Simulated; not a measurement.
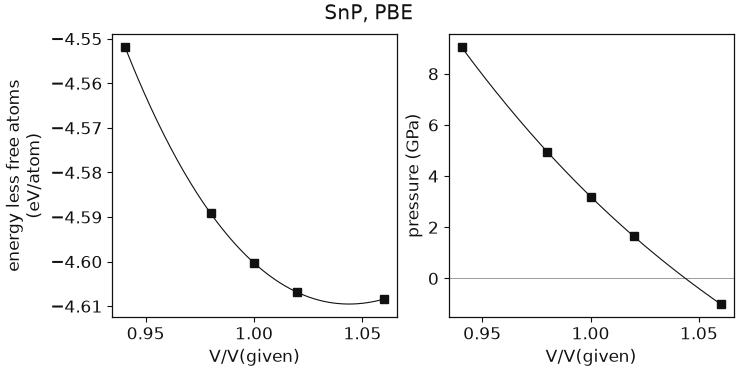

Calculation: periodic Kohn-Sham DFT of a crystal at fixed atoms, scaled to the stated factor times the given cell; pressure positive in compression, energy less spherical unpolarised free atoms. Level: PBE.

method all-electron LAPW; relativity scalar; k mesh 13×13×13; occupations Fermi–Dirac; smearing width 0.05 eV; basis error target 0.5 (meV/atom); nucleus Gaussian.

Cell as given: a = 4.028 Å, b = 4.028 Å, c = 4.028 Å, α = 123.22°, β = 123.22°, γ = 84.52°; 2 atoms.

Energy less free atoms and pressure against V/V(given) for SnP, space group I4mm (No. 107).

V(given) is 21.88 Å³/atom.

The energy less free atoms falls from −4.5519 eV/atom at V/V(given) 0.941 to −4.6084 eV/atom at 1.060. The pressure falls from 9.0 GPa at V/V(given) 0.941 to −1.0 GPa at 1.060, and changes sign near 1.045. The volume at zero pressure from a fit of the pressures is 22.8 Å³/atom. The bulk modulus from that fit is 66.9 GPa.

Note: the atomic fractions, and in a volume scan the shape, are frozen while scaling, which makes layered, chain and framework solids too stiff.

Timing: 5 timed runs behind this (inputs of 2 atoms) took 62 to 76 s of wall time each (median 65 s), on one thread of Arm Neoverse V2. Launch command: `dft run input.yaml --threads 1 --pin off --max-ram 2048MiB --backend cpu --events-out ev --progress --plain --runs-dir out`. The hosts were shared, so the times are rough. The program was a development build.
